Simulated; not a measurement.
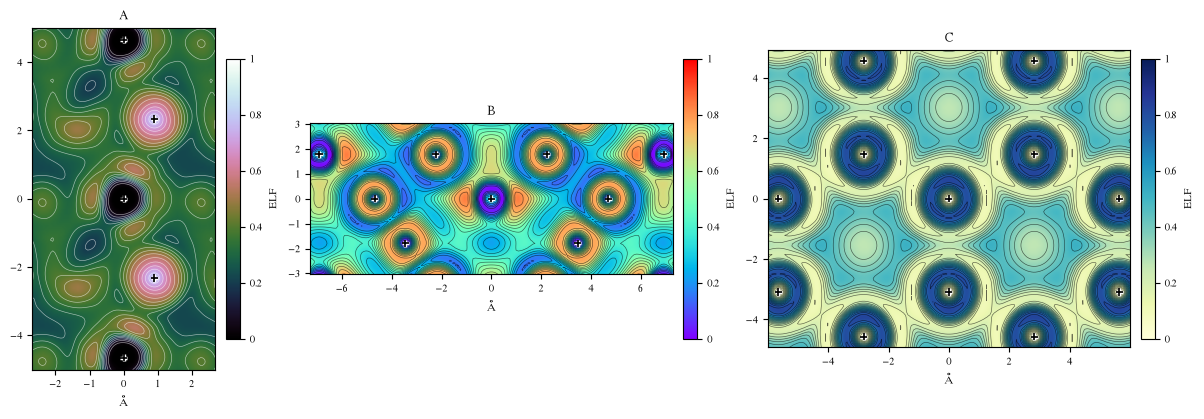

The ELF of 3 systems, each on a plane through atoms (crosses mark nuclei in the plane).

These are results of DFT PBEsol, scalar-relativistic, plane waves, PAW, not measurements.

System 1: Nb$_{2}$AlC, the (110) plane of the conventional cell. Space group P6₃/mmc; a structure from a database of computed crystals, not necessarily the ambient phase.

```
Al Nb C
1.0
     3.09175    0.00000    0.00000
    -1.54587    2.67753    0.00000
     0.00000    0.00000   13.84378
Al Nb C
2 4 2
Direct
  0.33333 0.66667 0.75000
  0.66667 0.33333 0.25000
  0.33333 0.66667 0.08898
  0.66667 0.33333 0.58898
  0.66667 0.33333 0.91102
  0.33333 0.66667 0.41102
  0.00000 0.00000 0.00000
  0.00000 0.00000 0.50000
```

System 2: Zr$_{2}$Ir, the (110) plane of the conventional cell. Space group I4/mcm; a structure from a database of computed crystals, not necessarily the ambient phase; computed without spin polarisation.

System 3: BeAu, the (100) plane of the conventional cell. Space group P2₁3.

```cif
data_structure
_symmetry_space_group_name_H-M 'P 1'
_symmetry_Int_Tables_number 1
_cell_length_a 4.6588
_cell_length_b 4.6588
_cell_length_c 4.6588
_cell_angle_alpha 90.000
_cell_angle_beta 90.000
_cell_angle_gamma 90.000
_cell_volume 101.12
loop_
_atom_site_label
_atom_site_type_symbol
_atom_site_fract_x
_atom_site_fract_y
_atom_site_fract_z
_atom_site_occupancy
Be1 Be 0.84584 0.84584 0.84584 1
Be2 Be 0.65416 0.15416 0.34584 1
Be3 Be 0.34584 0.65416 0.15416 1
Be4 Be 0.15416 0.34584 0.65416 1
Au1 Au 0.15276 0.15276 0.15276 1
Au2 Au 0.34724 0.84724 0.65276 1
Au3 Au 0.65276 0.34724 0.84724 1
Au4 Au 0.84724 0.65276 0.34724 1
```

> Which map belongs to which system?

Panel A is system 3, BeAu: the plane holds Be and Au. Be–Au (2.50 Å): the ELF is about 0.40 at the midpoint. Panel B is system 1, Nb$_{2}$AlC: the plane holds Al, Nb and C. Nb–C (2.17 Å): the ELF peaks at about 0.75 in the valence shell of C, 0.7 Å from its nucleus, and drops to about 0.25 between the two atoms. Panel C is system 2, Zr$_{2}$Ir: the plane holds Zr. Zr–Zr (3.09 Å): the ELF is about 0.25 at the midpoint: no shared electron pair shows on this line.

Wall time of the runs: PBEsol cell relaxation (6 atoms), 68 s on 2 threads of Arm Neoverse V2; PBEsol single point (2 runs, 8 atoms), 2.6 to 2.9 min each on 2 threads of Intel Xeon at 2.5 GHz (Skylake/Cascade Lake). Launch command: `dft run input.yaml --threads 2 --pin off --max-ram 5120MiB --backend cpu --events-out ev --progress --plain --runs-dir out`. The times give a sense of scale, and aren't a controlled comparison. The hosts were shared, and the program was a development build.
